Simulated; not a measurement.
**Two runs on TiO2**

System: TiO2 (Pbcn, 12 atoms in the cell).
Method of run A: Kohn-Sham DFT of a periodic cell, BLYP, built-in PAW, no spin polarisation.

The structure derives from a Materials Project entry. Text and figures count atoms from 1; the logs count them from 0 in places.

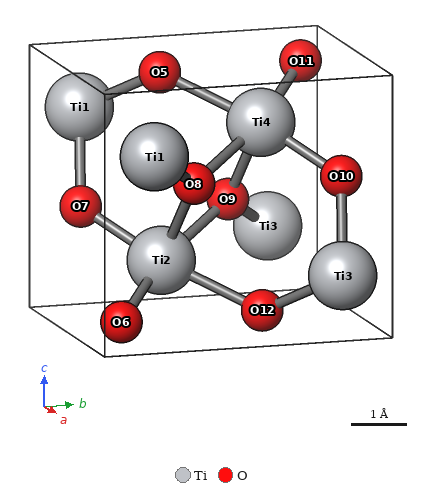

**Figure 1.** The input geometry (ball-and-stick view of the cell of the calculation, seen slightly off an axis; atoms are numbered from 1 in the order of the input).

The input, run A:
```yaml
crystal:
  lattice:
    - [4.54534955, 0.0, 0.0]
    - [0.0, 5.51961944, 0.0]
    - [0.0, 0.0, 4.90919686]
  atoms:
    - { symbol: Ti, position: [0.0, 0.17299093, 0.75] }
    - { symbol: Ti, position: [0.5, 0.32700907, 0.25] }
    - { symbol: Ti, position: [0.0, 0.82700907, 0.25] }
    - { symbol: Ti, position: [0.5, 0.67299093, 0.75] }
    - { symbol: O, position: [0.27145062, 0.38172464, 0.91864908] }
    - { symbol: O, position: [0.77145062, 0.11827536, 0.08135092] }
    - { symbol: O, position: [0.22854938, 0.11827536, 0.41864908] }
    - { symbol: O, position: [0.72854938, 0.38172464, 0.58135092] }
    - { symbol: O, position: [0.27145062, 0.61827536, 0.41864908] }
    - { symbol: O, position: [0.77145062, 0.88172464, 0.58135092] }
    - { symbol: O, position: [0.22854938, 0.88172464, 0.91864908] }
    - { symbol: O, position: [0.72854938, 0.61827536, 0.08135092] }
hamiltonian:
  xc: blyp
  pseudopotentials: { kind: paw }
kpoints:
  mp_grid: { grid: [6, 5, 6] }
scf:
  occupations: { method: fermi_dirac, width: 0.05 }
output:
  forces: true
  stress: true
  eigenvalues: true
relax:
  f_tol: 0.01
  max_steps: 40
  cell: { stress_tol: 0.05 }
```

Command:
```bash
dft run input.yaml --threads 4 --pin off --max-ram 11264MiB --backend cpu --events-out ev --progress --plain --runs-dir out
```

Hardware: 4 threads of Arm Neoverse V2, 24 GiB of memory available, shared host.

Output, shortened to warnings, some set-up lines, iterations and results (run A):
```
Basis set: ecut = 420 eV, 2417 PW (Γ), exchange–correlation on 64×80×72 points (8 copies of the dense FFT grid, shifted against one another)
Symmetry: 8 space group operations
k-points: 48 of 180
Initial density: superposition of atomic densities (neutral atoms: chi_scale 0, normalization atom), corrected by the library's trained network
[...]
SCF iter   1: F=—  HF=-14596.422492 eV  |F-HF|=—  |Δ(HF+E_count)|=         —  Δρ=2.05e-2  dr2=3.46e-1  ethr=1.77e-3  ⟨swp⟩=4.9  Hψ=10951  notcnv=0
SCF iter   2: F=—  HF=-14596.355329 eV  |F-HF|=—  |Δ(HF+E_count)|=   6.72e-2  Δρ=8.78e-3  dr2=1.00e-1  ethr=3.60e-4  ⟨swp⟩=2.0  Hψ=5087  notcnv=0  defer=289
SCF iter   3: F=—  HF=-14596.338990 eV  |F-HF|=—  |Δ(HF+E_count)|=   1.63e-2  Δρ=2.97e-3  dr2=6.61e-3  ethr=1.04e-4  ⟨swp⟩=2.0  Hψ=4030  notcnv=0  defer=289
SCF iter   4: F=—  HF=-14596.337816 eV  |F-HF|=—  |Δ(HF+E_count)|=   1.17e-3  Δρ=7.26e-4  dr2=4.85e-4  ethr=6.89e-6  ⟨swp⟩=2.0  Hψ=4127  notcnv=0  defer=289
SCF iter   5: F=—  HF=-14596.337982 eV  |F-HF|=—  |Δ(HF+E_count)|=   1.67e-4  Δρ=1.27e-4  dr2=1.56e-5  ethr=5.05e-7  ⟨swp⟩=2.1  Hψ=3839  notcnv=0  defer=289
[... 62 lines ...]
SCF iter   4: F=—  HF=-14596.517034 eV  |F-HF|=—  |Δ(HF+E_count)|=   4.10e-7  Δρ=2.16e-6  dr2=7.87e-9  ethr=7.34e-11  ⟨swp⟩=2.0  Hψ=3728  notcnv=0
SCF iter   5: F=—  HF=-14596.517034 eV  |F-HF|=—  |Δ(HF+E_count)|=   2.64e-9  Δρ=9.11e-7  dr2=1.04e-9  ethr=8.20e-12  ⟨swp⟩=2.0  Hψ=4357  notcnv=0
SCF iter   6: F=-14596.517034 eV  HF=-14596.517034 eV  |F-HF|=3.27e-11  |Δ(HF+E_count)|=   4.32e-9  Δρ=1.45e-7  dr2=2.06e-11  ethr=1.00e-12  ⟨swp⟩=3.1  Hψ=10551  notcnv=0
SCF 9 converged in 6 iterations: F = -14596.517034 eV  dr2 = 2.06e-11
relax step   9: F+E_penalty+E_count = -14596.51703429 eV  Δ(F+E_penalty+E_count) = -1.844e-3 eV  max|allowed force component| = 1.933e-3 eV/Å  Δτ_max = 0.0000 Å  P = +0.026 …
basis re-selected at this cell: Δ(F+E_penalty+E_count) = -1.844e-3 eV, ΔP = +0.011 GPa vs the last step (what re-selecting the basis moved, of the pressure what is left beyond the Pulay correction that the steps carried, after the strain that the cell walked since its last selection, with what the …
SCF converged after 6 iterations
Free energy (F): -14596.517034 eV
Harris-Foulkes:  -14596.517034 eV  (|F-HF|=3.27e-11)
Internal energy: -14596.517034 eV  (E = F + TS)
E sigma→0 (E₀):  -14596.517034 eV
Fermi energy:    9.811566 eV
--- Per-component energies (eV) ---
  E_band       = -786.125168
  E_kinetic    = 2485.697945
  E_local      = -6163.697626  (includes V_loc(G=0)·N_el)
  E_nonlocal   = 400.198222
  E_hartree    = 2335.753538
  E_xc         = -971.002120
  E_vxc        = -1226.764686  (∫ρ·V_xc dr)
  E_paw        = -5499.338027  (= ΣΔE_a)
  E_vpaw       = -953.086611  (= ΣTr[D̂ρ^β])
  E_aug_tail   = 0.020325  (compensation charges beyond the density's cutoff)
  E_ewald      = -7184.239065
  E_core_change = 0.089772  (= ΣΔE_core)
  E_smearing   = -0.000000  (= −TS)
  E_closure    = 0.000000  (closes the sum)
  Σ components = -14596.517034   (vs F -14596.517034, Δ=0.00e0)
--- Forces (eV/Å), atoms counted from 1 ---
  atom   1  Ti    -0.00000000    -0.00091733     0.00000000
  atom   2  Ti    -0.00000000     0.00091733     0.00000000
  atom   3  Ti    -0.00000000     0.00091733     0.00000000
  atom   4  Ti    -0.00000000    -0.00091733     0.00000000
  atom   5  O     -0.00173460    -0.00193329    -0.00018438
  atom   6  O     -0.00173460     0.00193329     0.00018438
  atom   7  O      0.00173460     0.00193329    -0.00018438
  atom   8  O      0.00173460    -0.00193329     0.00018438
  atom   9  O     -0.00173460     0.00193329    -0.00018438
  atom  10  O     -0.00173460    -0.00193329     0.00018438
  atom  11  O      0.00173460    -0.00193329    -0.00018438
  atom  12  O      0.00173460     0.00193329     0.00018438
  max |Σ_I F_I| component: 1.99e-17 eV/Å
--- Stress (GPa, compression-positive) ---
        0.021051       0.000000       0.000000
        0.000000       0.047310       0.000000
        0.000000       0.000000       0.011015
  P = ⅓ Tr σ = 0.0265 GPa (0.265 kbar)
--- Relaxed structure (7 steps of the walk, 7 accepted, 2 SCFs on fresh bases) ---
[...]
```

Run B used a changed input.

The two runs side by side:

```csv
quantity,run A,run B
outcome,converged,converged
free energy per atom (eV),−1216.3764,−1199.9419
gap on the mesh (eV),2.55,2.66
pressure (GPa),0.03,−0.01
volume per atom (Å³),10.75,10.14
largest force (eV/Å),0.003,0.000
SCF iterations,54,48
irreducible k-points,48,48
wall time (shared host),50 s,42 s
```

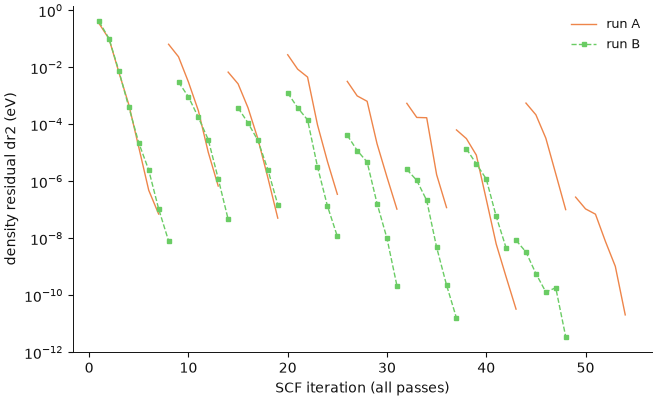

**Figure 2.** Convergence of the two runs: density residual dr2 against the SCF iteration. A break in a curve parts two SCF passes. Run A takes 54 iterations in all, and run B takes 48.

Which change of the input explains these differences?

The change (lines with − go, lines with + come):
```diff
-  xc: blyp
+  xc: pbesol
```

The total energies belong to different methods, so their difference says nothing on which is more stable or more accurate. The gap on the mesh goes from 2.55 to 2.66 eV. The volume per atom goes from 10.75 to 10.14 Å³. The functional changes from BLYP to PBEsol. The SCF takes 48 iterations over all geometry steps against 54.

Output, shortened to warnings, some set-up lines, iterations and results (run B):
```
Basis set: ecut = 420 eV, 2417 PW (Γ), exchange–correlation on 64×80×72 points (8 copies of the dense FFT grid, shifted against one another)
Symmetry: 8 space group operations
k-points: 48 of 180
Initial density: superposition of atomic densities (neutral atoms: chi_scale 0, normalization atom), corrected by the library's trained network
[...]
SCF iter   1: F=—  HF=-14399.373235 eV  |F-HF|=—  |Δ(HF+E_count)|=         —  Δρ=2.02e-2  dr2=4.10e-1  ethr=1.77e-3  ⟨swp⟩=5.0  Hψ=10996  notcnv=0
SCF iter   2: F=—  HF=-14399.305305 eV  |F-HF|=—  |Δ(HF+E_count)|=   6.79e-2  Δρ=9.53e-3  dr2=1.02e-1  ethr=4.28e-4  ⟨swp⟩=2.1  Hψ=5094  notcnv=0  defer=216
SCF iter   3: F=—  HF=-14399.287491 eV  |F-HF|=—  |Δ(HF+E_count)|=   1.78e-2  Δρ=2.91e-3  dr2=7.38e-3  ethr=1.06e-4  ⟨swp⟩=2.0  Hψ=4172  notcnv=0  defer=216
SCF iter   4: F=—  HF=-14399.286119 eV  |F-HF|=—  |Δ(HF+E_count)|=   1.37e-3  Δρ=6.91e-4  dr2=3.97e-4  ethr=7.69e-6  ⟨swp⟩=2.0  Hψ=5132  notcnv=0  defer=216
SCF iter   5: F=—  HF=-14399.286217 eV  |F-HF|=—  |Δ(HF+E_count)|=   9.80e-5  Δρ=1.22e-4  dr2=2.23e-5  ethr=4.14e-7  ⟨swp⟩=2.7  Hψ=4267  notcnv=0  defer=216
[... 54 lines ...]
SCF iter   4: F=—  HF=-14399.302816 eV  |F-HF|=—  |Δ(HF+E_count)|=  1.89e-10  Δρ=3.73e-7  dr2=1.31e-10  ethr=1.00e-12  ⟨swp⟩=2.3  Hψ=4030  notcnv=0
SCF iter   5: F=—  HF=-14399.302816 eV  |F-HF|=—  |Δ(HF+E_count)|=  1.04e-10  Δρ=3.99e-7  dr2=1.84e-10  ethr=1.00e-12  ⟨swp⟩=4.6  Hψ=9685  notcnv=0
SCF iter   6: F=-14399.302816 eV  HF=-14399.302816 eV  |F-HF|=0.00e0  |Δ(HF+E_count)|=  2.36e-11  Δρ=7.57e-8  dr2=3.57e-12  ethr=1.00e-12  ⟨swp⟩=3.0  Hψ=9566  notcnv=0
SCF 8 converged in 6 iterations: F = -14399.302816 eV  dr2 = 3.57e-12
relax step   8: F+E_penalty+E_count = -14399.30281630 eV  Δ(F+E_penalty+E_count) = +2.950e-4 eV  max|allowed force component| = 3.740e-4 eV/Å  Δτ_max = 0.0000 Å  P = -0.005 …
basis re-selected at this cell: Δ(F+E_penalty+E_count) = +2.950e-4 eV, ΔP = -0.002 GPa vs the last step (what re-selecting the basis moved, of the pressure what is left beyond the Pulay correction that the steps carried, after the strain that the cell walked since its last selection, with what the …
SCF converged after 6 iterations
Free energy (F): -14399.302816 eV
Harris-Foulkes:  -14399.302816 eV  (|F-HF|=0.00e0)
Internal energy: -14399.302816 eV  (E = F + TS)
E sigma→0 (E₀):  -14399.302816 eV
Fermi energy:    10.334298 eV
--- Per-component energies (eV) ---
  E_band       = -743.545620
  E_kinetic    = 2489.691695
  E_local      = -5938.470971  (includes V_loc(G=0)·N_el)
  E_nonlocal   = 401.455507
  E_hartree    = 2247.345666
  E_xc         = -974.334465
  E_vxc        = -1240.311399  (∫ρ·V_xc dr)
  E_paw        = -5298.116597  (= ΣΔE_a)
  E_vpaw       = -950.621765  (= ΣTr[D̂ρ^β])
  E_aug_tail   = 0.019977  (compensation charges beyond the density's cutoff)
  E_ewald      = -7327.733469
  E_core_change = 0.839841  (= ΣΔE_core)
  E_smearing   = -0.000000  (= −TS)
  E_closure    = 0.000000  (closes the sum)
  Σ components = -14399.302816   (vs F -14399.302816, Δ=0.00e0)
--- Forces (eV/Å), atoms counted from 1 ---
  atom   1  Ti     0.00000000     0.00010682    -0.00000000
  atom   2  Ti     0.00000000    -0.00010682     0.00000000
  atom   3  Ti     0.00000000    -0.00010682    -0.00000000
  atom   4  Ti     0.00000000     0.00010682     0.00000000
  atom   5  O     -0.00028700     0.00008120     0.00037404
  atom   6  O     -0.00028700    -0.00008120    -0.00037404
  atom   7  O      0.00028700    -0.00008120     0.00037404
  atom   8  O      0.00028700     0.00008120    -0.00037404
  atom   9  O     -0.00028700    -0.00008120     0.00037404
  atom  10  O     -0.00028700     0.00008120    -0.00037404
  atom  11  O      0.00028700     0.00008120     0.00037404
  atom  12  O      0.00028700    -0.00008120    -0.00037404
  max |Σ_I F_I| component: 7.48e-18 eV/Å
--- Stress (GPa, compression-positive) ---
       -0.009113       0.000000       0.000000
        0.000000      -0.006945       0.000000
        0.000000       0.000000       0.000985
  P = ⅓ Tr σ = -0.0050 GPa (-0.050 kbar)
--- Relaxed structure (6 steps of the walk, 6 accepted, 2 SCFs on fresh bases) ---
[...]
```

For run A: Points of doubt noted for this run: forces on files of another functional.
